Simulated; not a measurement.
Read the following structure.

```xyz
8
Lattice="6.8067 0.0000 0.0000 0.0000 3.7860 0.0000 -2.2689 0.0000 6.4200" Properties=species:S:1:pos:R:3 pbc="T T T"
Ga    3.4149    1.8930    0.0388
Ga    5.6850    1.8930    3.1526
P     5.6617    1.8930    0.8079
As    4.5241    0.0000    4.0256
Ga    0.0115    0.0000    0.0388
Ga    2.2817    0.0000    3.1526
P     2.2583    0.0000    0.8079
As    1.1208    1.8930    4.0256
```

> What does this file describe?

The material is Ga₂AsP. Space group: Cm (No. 8). Lattice: base-centred monoclinic. The cell comprises 2 formula units: 4 Ga, 2 As, 2 P. P bonds to four Ga in a tetrahedral arrangement at 2.34 to 2.37 Å. Each As atom has four Ga in a tetrahedral arrangement at 2.39 to 2.43 Å around it. Ga takes two kinds of site: 2a with three P and one As in a tetrahedral arrangement (2.35 to 2.37 Å to P, 2.43 Å to As); 2a with three As and one P in a tetrahedral arrangement (2.39 to 2.41 Å to As, 2.34 Å to P). The bonds build a three-dimensional framework.

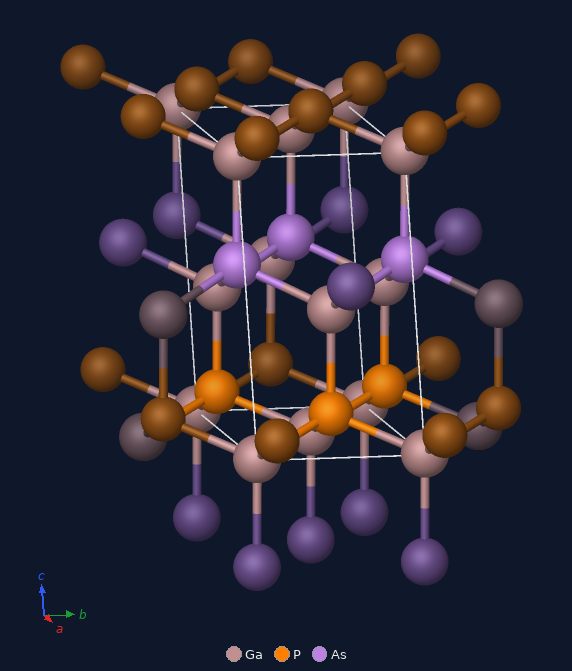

Shown here is a ball-and-stick view of the crystal, taken slightly off an axis. Thin lines show the conventional unit cell, with boundary atoms drawn in all their periodic places. Neighbours across the faces are drawn wherever a bond reaches them, in fainter colours.

Provenance: a structure listed in the Materials Project. The cell was then strained or its atoms displaced on purpose. A calculation with the program used it as input.

Time and hardware: the r2SCAN single point behind this (4 atoms in its input) needed 7.3 s (wall time) on 4 threads of AMD EPYC 9R45 (Zen 5), with a peak memory of 0.82 GiB. The command was `dft run input.yaml --threads 4 --pin off --max-ram 4608MiB --backend cpu --events-out ev --progress --plain --runs-dir out`. The host was shared with other jobs. The program was a development build.
